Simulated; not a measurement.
## Run report: Co2Si, field-gradient calculation (part 1 of 2)

Co2Si (12 atoms in the cell), computed with DFT, PBE, plane-wave PAW, default files, scalar-relativistic, spin-polarised.

The structure derives from an entry of the Crystallography Open Database. Figures and captions count atoms from 1; the log counts them from 0 in places.

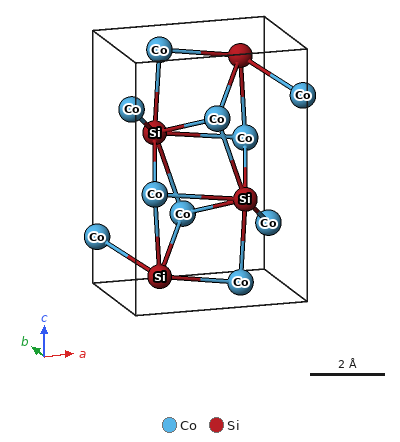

Fig. 1: The structure (ball-and-stick view of the cell of the calculation, seen slightly off an axis).

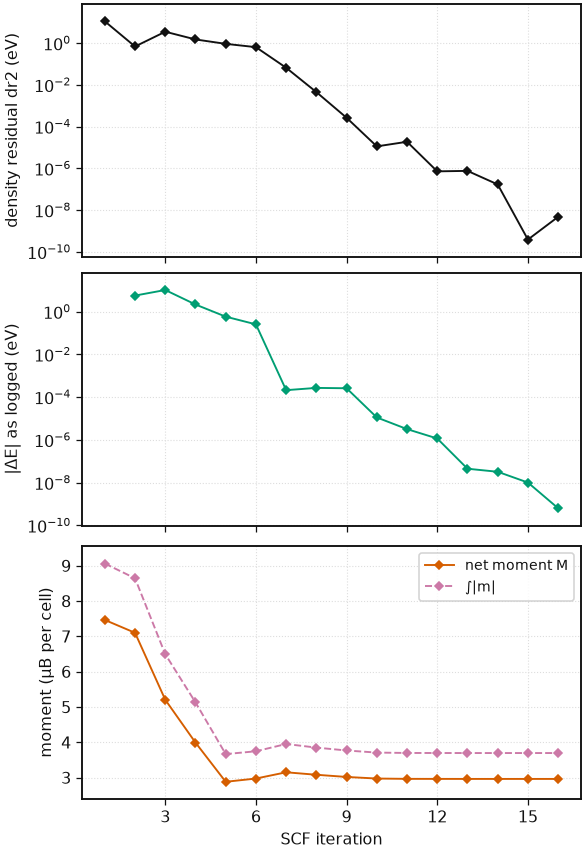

Fig. 2: Convergence of the self-consistent field: density residual dr2, size of the energy change and magnetic moment against the SCF iteration. The residual falls unevenly and jumps up by a factor of two or more 2 times on the way down. The net moment goes from 7.5 to 3.0 μB per cell.

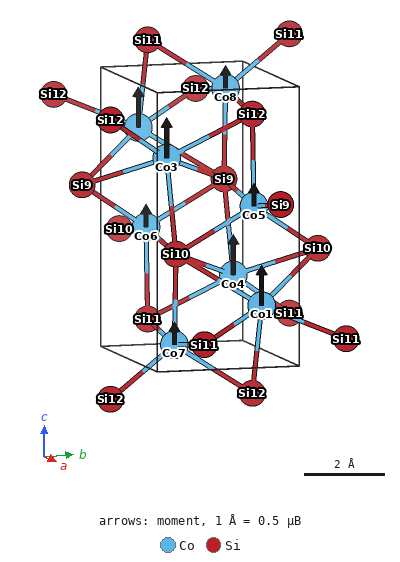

Fig. 3: Magnetic moments of the sites as black arrows (ball-and-stick view of the cell of the calculation, seen slightly off an axis; bonded neighbours outside the cell are drawn too; atoms are numbered from 1 in the order of the input); small moments hardly show. The run is collinear, so the axis drawn is arbitrary. Site moments: Co1, Co2, Co3, Co4 (0.53 μB); Co5, Co6, Co7, Co8 (0.30 μB). They are counted near the atoms and needn't add up to the moment of the cell.

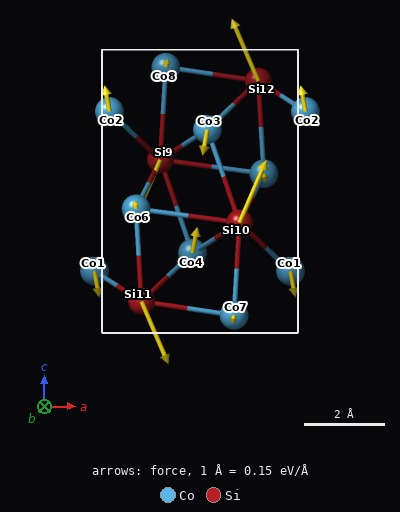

Fig. 4: Forces on the atoms as yellow arrows (ball-and-stick view of the cell of the calculation, along the b axis; atoms are numbered from 1 in the order of the input). The largest act on all 4 Si atoms (0.26 eV/Å); Co1, Co2, Co3, Co4 (0.10 eV/Å). The geometry is not a stationary point of this energy.

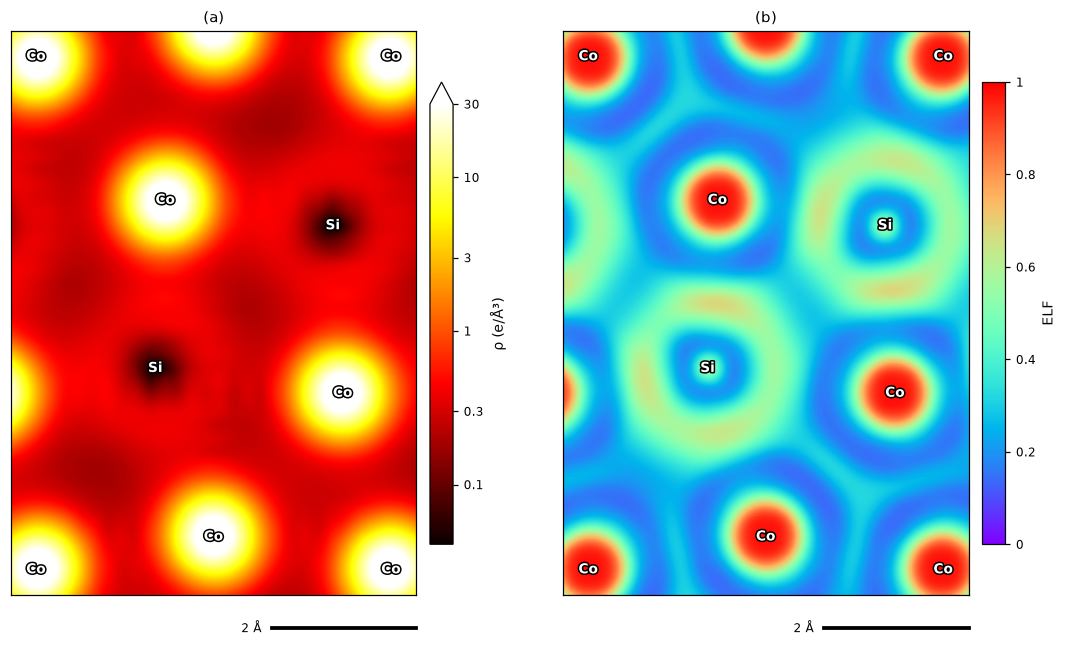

Fig. 5: (a) valence pseudo-density; (b) ELF on the (010) plane of the conventional cell. Co–Si (2.33 Å): ρ is about 0.44 e/Å³ halfway; the ELF is about 0.45 at the midpoint. Co–Si (2.47 Å): ρ is about 0.37 e/Å³ halfway; the ELF is about 0.45 at the midpoint. Co–Si (2.62 Å): ρ at the midpoint is about 0.31 e/Å³; the ELF is about 0.35 at the midpoint. Away from the nuclei the density in this plane falls to 0.18 e/Å³ at its lowest. The strong features right at Co lie inside the PAW spheres (semicore, d or f shells) and say nothing about bonding. In a PAW calculation such maps are meaningful between the atoms, not at the nuclei.

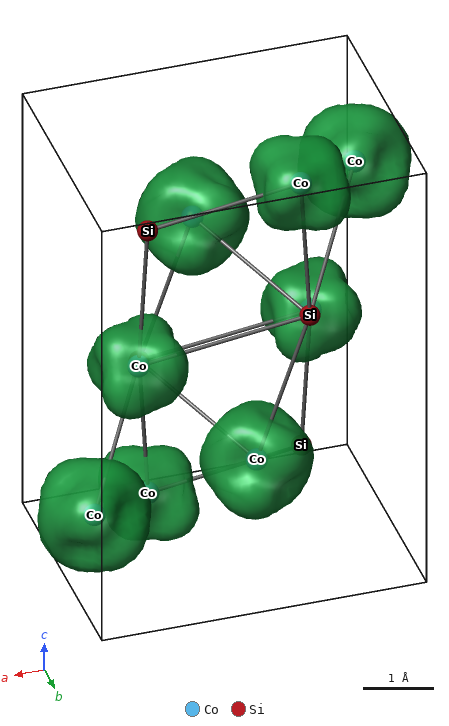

Fig. 6: Isosurface of the magnetisation density (up minus down) at +0.04 e/Å³ (green), seen at an oblique angle. Sticks mark near contacts. The outline is the cell set on symmetry axes. The cell of the calculation (12 atoms) carries 3.0 μB net.

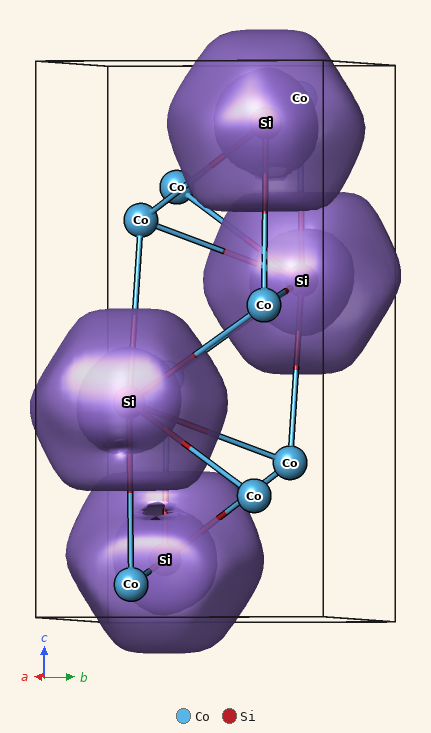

Fig. 7: Isosurface of the electron localisation function at 0.5 (purple), seen at an oblique angle. Only the valence region is drawn (cores and ρ < 0.01 e/Å³ removed). Sticks mark near contacts. The outline is the cell set on symmetry axes. Profiles from the grid: Co–Si (2.32 Å): the ELF is about 0.45 at the midpoint. Co–Si (2.47 Å): the ELF is about 0.45 at the midpoint.

The input and output of the run follow.

## The input
```yaml
crystal:
  lattice:
    - [4.918, 0.0, 0.0]
    - [0.0, 3.738, 0.0]
    - [0.0, 0.0, 7.109]
  atoms:
    - { symbol: Co, position: [0.962, 0.75, 0.218], spin: 3.0 }
    - { symbol: Co, position: [0.038, 0.25, 0.782], spin: 3.0 }
    - { symbol: Co, position: [0.538, 0.25, 0.718], spin: 3.0 }
    - { symbol: Co, position: [0.462, 0.75, 0.282], spin: 3.0 }
    - { symbol: Co, position: [0.826, 0.75, 0.562], spin: 3.0 }
    - { symbol: Co, position: [0.174, 0.25, 0.438], spin: 3.0 }
    - { symbol: Co, position: [0.674, 0.25, 0.062], spin: 3.0 }
    - { symbol: Co, position: [0.326, 0.75, 0.938], spin: 3.0 }
    - { symbol: Si, position: [0.298, 0.75, 0.611] }
    - { symbol: Si, position: [0.702, 0.25, 0.389] }
    - { symbol: Si, position: [0.202, 0.25, 0.111] }
    - { symbol: Si, position: [0.798, 0.75, 0.889] }
magnetization:
  spin_polarized: true
kpoints:
  mp_grid: { grid: [9, 12, 6] }
scf:
  occupations: { method: fermi_dirac, width: 0.02 }
hamiltonian:
  xc: pbe
  pseudopotentials: { kind: paw }
output:
  forces: true
  stress: true
  populations: true
  efg: { quadrupole_moments_barn: { Co: 0.42 }, contact_densities: true }
  write_density: true
  write_potential: true
  elf: true
  volumetric_format: npy
```

Launched with:
```bash
dft run input.yaml --threads 4 --pin off --max-ram 8192MiB --backend cpu --events-out ev --progress --plain --runs-dir out
```

## What the program printed
```
Engine: dft, x86_64-unknown-linux-gnu
Pseudopotentials: kind: paw
Pseudopotential: Co, paw, valence charge 17, recommended cutoff 420 eV (normal), Co.paw
Pseudopotential: Si, paw, valence charge 4, recommended cutoff 420 eV (normal), Si.paw
Functional definition: PBE
  parameter kappa = 0.804
  parameter beta = 0.06672455060314922
  exchange = pbe_x(kappa = kappa, mu = beta*pi^2/3)
  correlation = pbe_c(beta = beta)
Crystal: 12 atoms, lattice volume = 130.688 Å³
Basis set: ecut = 420 eV, 2559 PW (Γ), exchange–correlation on 72×50×96 points (8 copies of the dense FFT grid, shifted against one another)
Bands: 106, of which v1, the nominal top of the filled ones, is band 76 counted from 1 (75 counted from 0)
Symmetry: 8 space group operations
Space group: Pnma (ITA 62), of the structure as read, at distance tolerance 5.1e-5 Å
Magnetic group: BNS 62.441 (UNI 539), of the structure as read, at distance tolerance 5.1e-5 Å
k-points: 140 of 648
Non-local potential: Co, projectors of the file, l = 0: 3, l = 1: 2, l = 2: 3, l = 3: 1
Non-local potential: Si, projectors of the file, l = 0: 2, l = 1: 2, l = 2: 2
PAW form: soft (Blöchl's): semilocal exchange-correlation on the pseudo side does not see the compensation charge
PAW one-centre angular grid: Co, 590 points (default); XC on 64 Gauss nodes
PAW one-centre angular grid: Si, 110 points (default); XC on 64 Gauss nodes
Initial density: superposition of atomic densities (chi_scale 0.1, normalization cell)
Starting moments: Σ|m| = 24 μB on 8 of 12 sites
Initial wavefunctions: pseudopotential atomic-orbital guess
Functional: x = pbe(κ = 0.804, μ = 0.2195149727645171), c = pbe(β = 0.06672455060314922)
SCF iter   1: F=—  HF=-43555.558825 eV  |F-HF|=—  |Δ(HF+E_count)|=         —  Δρ=2.62e-1 (↑2.62e-1 ↓1.54e-1)  dr2=1.10e1  dr2_m=5.10e1  M=7.468 μB ∫|m|=9.065 μB  β_m=0.30  ethr=3.10e-3  ⟨swp⟩=5.9  Hψ=111059  notcnv=0  defer=251
Mixer restart at iter 1: flushing history
preconditioner: auto → Kerker (q_TF=auto, 2.798 Å⁻¹)  [metal: Δε(μ)=0.004 eV  Ē_g=8.764 eV  σ=0.020 eV  W_gap=0.05  n_scr=52 (ndim 8)  ℏωp=30.5 eV  f_vac=0.000  D(μ)=10.40/eV (n_scr^D=120)]
spin=Collinear: Kerker preconditioning applied to the charge; magnetization (m = ρ↑ − ρ↓) channel mixes plain (no charge-response kernel on spin).
SCF iter   2: F=—  HF=-43549.967263 eV  |F-HF|=—  |Δ(HF+E_count)|=    5.59e0  Δρ=1.51e-1 (↑1.51e-1 ↓1.51e-1)  dr2=6.84e-1  dr2_m=2.70e1  M=7.104 μB ∫|m|=8.647 μB  β_m=0.60  ethr=3.10e-3  ⟨swp⟩=2.0  Hψ=45988  notcnv=0  defer=4409
SCF iter   3: F=—  HF=-43560.190456 eV  |F-HF|=—  |Δ(HF+E_count)|=    1.02e1  Δρ=9.47e-2 (↑9.47e-2 ↓2.52e-2)  dr2=3.49e0  dr2_m=3.72e0  M=5.209 μB ∫|m|=6.498 μB  β_m=0.59  ethr=4.50e-4  ⟨swp⟩=3.2  Hψ=65693  notcnv=0  defer=4393
SCF iter   4: F=—  HF=-43558.053223 eV  |F-HF|=—  |Δ(HF+E_count)|=    2.14e0  Δρ=3.23e-2 (↑6.72e-3 ↓3.23e-2)  dr2=1.49e0  dr2_m=3.26e-1  M=3.996 μB ∫|m|=5.135 μB  β_m=0.77  ethr=4.50e-4  ⟨swp⟩=3.0  Hψ=62939  notcnv=0  defer=4416
SCF iter   5: F=—  HF=-43557.475711 eV  |F-HF|=—  |Δ(HF+E_count)|=   5.78e-1  Δρ=2.15e-2 (↑1.46e-2 ↓2.15e-2)  dr2=9.16e-1  dr2_m=2.50e-2  M=2.886 μB ∫|m|=3.670 μB  β_m=0.79  ethr=4.50e-4  ⟨swp⟩=3.0  Hψ=56284  notcnv=0  defer=4416
SCF iter   6: F=—  HF=-43557.728056 eV  |F-HF|=—  |Δ(HF+E_count)|=   2.52e-1  Δρ=1.53e-2 (↑1.53e-2 ↓1.33e-2)  dr2=6.36e-1  dr2_m=3.88e-3  M=2.978 μB ∫|m|=3.750 μB  β_m=0.81  ethr=4.50e-4  ⟨swp⟩=2.1  Hψ=43757  notcnv=0  defer=4419
SCF iter   7: F=—  HF=-43557.728266 eV  |F-HF|=—  |Δ(HF+E_count)|=   2.10e-4  Δρ=7.51e-3 (↑7.51e-3 ↓1.89e-3)  dr2=6.56e-2  dr2_m=1.11e-2  M=3.155 μB ∫|m|=3.956 μB  β_m=0.90  ethr=4.18e-4  ⟨swp⟩=2.1  Hψ=39482  notcnv=0  defer=4419
SCF iter   8: F=—  HF=-43557.727998 eV  |F-HF|=—  |Δ(HF+E_count)|=   2.68e-4  Δρ=2.26e-3 (↑2.26e-3 ↓6.08e-4)  dr2=4.47e-3  dr2_m=1.96e-3  M=3.085 μB ∫|m|=3.854 μB  β_m=0.95  ethr=4.31e-5  ⟨swp⟩=2.0  Hψ=40135  notcnv=0  defer=4419
SCF iter   9: F=—  HF=-43557.728256 eV  |F-HF|=—  |Δ(HF+E_count)|=   2.58e-4  Δρ=6.63e-4 (↑6.63e-4 ↓4.96e-4)  dr2=2.63e-4  dr2_m=3.56e-4  M=3.023 μB ∫|m|=3.772 μB  β_m=0.98  ethr=2.94e-6  ⟨swp⟩=2.0  Hψ=47897  notcnv=0  defer=4423
SCF iter  10: F=—  HF=-43557.728245 eV  |F-HF|=—  |Δ(HF+E_count)|=   1.11e-5  Δρ=1.06e-4 (↑1.05e-4 ↓1.06e-4)  dr2=1.12e-5  dr2_m=8.87e-6  M=2.978 μB ∫|m|=3.713 μB  β_m=0.99  ethr=1.73e-7  ⟨swp⟩=2.0  Hψ=42216  notcnv=0  defer=4423
SCF iter  11: F=—  HF=-43557.728249 eV  |F-HF|=—  |Δ(HF+E_count)|=   3.16e-6  Δρ=7.87e-5 (↑7.87e-5 ↓6.55e-5)  dr2=1.86e-5  dr2_m=3.08e-7  M=2.969 μB ∫|m|=3.702 μB  β_m=0.99  ethr=7.40e-9  ⟨swp⟩=2.1  Hψ=49966  notcnv=0  defer=4423
SCF iter  12: F=—  HF=-43557.728247 eV  |F-HF|=—  |Δ(HF+E_count)|=   1.15e-6  Δρ=2.15e-5 (↑2.15e-5 ↓7.07e-6)  dr2=7.12e-7  dr2_m=9.85e-8  M=2.968 μB ∫|m|=3.701 μB  β_m=0.90  ethr=7.40e-9  ⟨swp⟩=2.0  Hψ=37404  notcnv=0  defer=4423
SCF iter  13: F=—  HF=-43557.728247 eV  |F-HF|=—  |Δ(HF+E_count)|=   4.43e-8  Δρ=1.83e-5 (↑1.08e-5 ↓1.83e-5)  dr2=7.50e-7  dr2_m=1.84e-8  M=2.967 μB ∫|m|=3.700 μB  β_m=0.95  ethr=4.69e-10  ⟨swp⟩=2.0  Hψ=42561  notcnv=0  defer=4423
SCF iter  14: F=—  HF=-43557.728247 eV  |F-HF|=—  |Δ(HF+E_count)|=   3.19e-8  Δρ=8.42e-6 (↑5.25e-6 ↓8.42e-6)  dr2=1.68e-7  dr2_m=4.90e-9  M=2.967 μB ∫|m|=3.700 μB  β_m=0.96  ethr=4.69e-10  ⟨swp⟩=1.0  Hψ=29717  notcnv=0  defer=4423
SCF iter  15: F=—  HF=-43557.728247 eV  |F-HF|=—  |Δ(HF+E_count)|=   1.00e-8  Δρ=8.04e-7 (↑8.04e-7 ↓4.79e-7)  dr2=3.83e-10  dr2_m=2.93e-10  M=2.967 μB ∫|m|=3.700 μB  β_m=0.97  ethr=1.11e-10  ⟨swp⟩=2.1  Hψ=34390  notcnv=0  defer=4423
SCF iter  16: F=-43557.728247 eV  HF=-43557.728247 eV  |F-HF|=4.44e-9  |Δ(HF+E_count)|=  6.26e-10  Δρ=1.22e-6 (↑1.02e-6 ↓1.22e-6)  dr2=4.72e-9  dr2_m=1.63e-11  M=2.967 μB ∫|m|=3.700 μB  ethr=1.00e-12  ⟨swp⟩=10.2  Hψ=188428  notcnv=0
SCF 1 converged in 16 iterations: F = -43557.728247 eV  dr2 = 4.72e-9
  greatest PAW one-centre occupation: 1.001 electrons in one spin orbital (limit 2), on the Co atom at site 3 (counted from 0), in its partial waves of l = 1
SCF converged after 16 iterations
Magnetization: 2.9668 μB (77.4834 up, 74.5166 down)
Absolute magnetization: 3.7007 μB (∫|ρ↑−ρ↓|, with the PAW one-centre terms)
Spin contamination: 0.0662 ħ² per cell (⟨S²⟩ above its minimum at these occupations)
Per-site moments (μB) at R_I (Å): [(0.525966934598057, 0.9643085915764532), (0.5259669345980574, 0.9643085915764531), (0.525966934598056, 0.9643085915764531), (0.5259669345980554, 0.9643085915764532), (0.30074554477444115, 0.9565735638975392), (0.3007455447744413, 0.9565735638975394), (0.3007455447744412, 0.9565735638975394), (0.30074554477444104, 0.9565735638975397), (-0.026244439243649227, 0.9565735638975394), (-0.026244439243648842, 0.9565735638975392), (-0.026244439243648904, 0.9565735638975397), (-0.02624443924364917, 0.9565735638975394)]
Free energy (F): -43557.728247 eV
Harris-Foulkes:  -43557.728247 eV  (|F-HF|=4.44e-9)
Internal energy: -43557.713018 eV  (E = F + TS)
E sigma→0 (E₀):  -43557.720633 eV
Entropy (-TS):   -0.015229 eV (-1.269 meV/atom)
Fermi energy:    17.061308 eV
--- Per-component energies (eV) ---
  E_band       = -1966.017716
  E_kinetic    = 3824.417310
  E_local      = -26381.388879  (includes V_loc(G=0)·N_el)
  E_nonlocal   = 3743.379707
  E_hartree    = 11314.932104
  E_xc         = -1504.170015
  E_vxc        = -1844.281954  (∫ρ·V_xc dr)
  E_paw        = -14181.956370  (= ΣΔE_a)
  E_vpaw       = -3938.021359  (= ΣTr[D̂ρ^β])
  E_aug_tail   = 0.000683  (compensation charges beyond the density's cutoff)
  E_ewald      = -20372.927561
  E_smearing   = -0.015229  (= −TS)
  E_closure    = 0.000000  (closes the sum)
  Σ components = -43557.728247   (vs F -43557.728247, Δ=0.00e0)
--- Forces (eV/Å), atoms counted from 1 ---
  atom   1  Co     0.01817009     0.00000000    -0.09887367
  atom   2  Co    -0.01817009     0.00000000     0.09887367
  atom   3  Co    -0.01817009     0.00000000    -0.09887367
  atom   4  Co     0.01817009     0.00000000     0.09887367
  atom   5  Co     0.00640757    -0.00000000    -0.03236284
  atom   6  Co    -0.00640757     0.00000000     0.03236284
  atom   7  Co    -0.00640757     0.00000000    -0.03236284
  atom   8  Co     0.00640757    -0.00000000     0.03236284
  atom   9  Si    -0.10090219     0.00000000    -0.23571269
  atom  10  Si     0.10090219    -0.00000000     0.23571269
  atom  11  Si     0.10090219    -0.00000000    -0.23571269
  atom  12  Si    -0.10090219     0.00000000     0.23571269
  max |Σ_I F_I| component: 1.39e-17 eV/Å
--- Stress (GPa, compression-positive) ---
       -4.809301       0.000000       0.000000
        0.000000      -5.660310       0.000000
        0.000000       0.000000      -4.728483
  P = ⅓ Tr σ = -5.0660 GPa (-50.660 kbar)
```

Run time: the run behind this (12 atoms in its input) took 1.7 min of wall time on 4 threads of Intel Xeon Platinum 8488C (Sapphire Rapids), with a peak memory of 2.8 GiB. The host was shared, so the time is rough. The program was a development build.
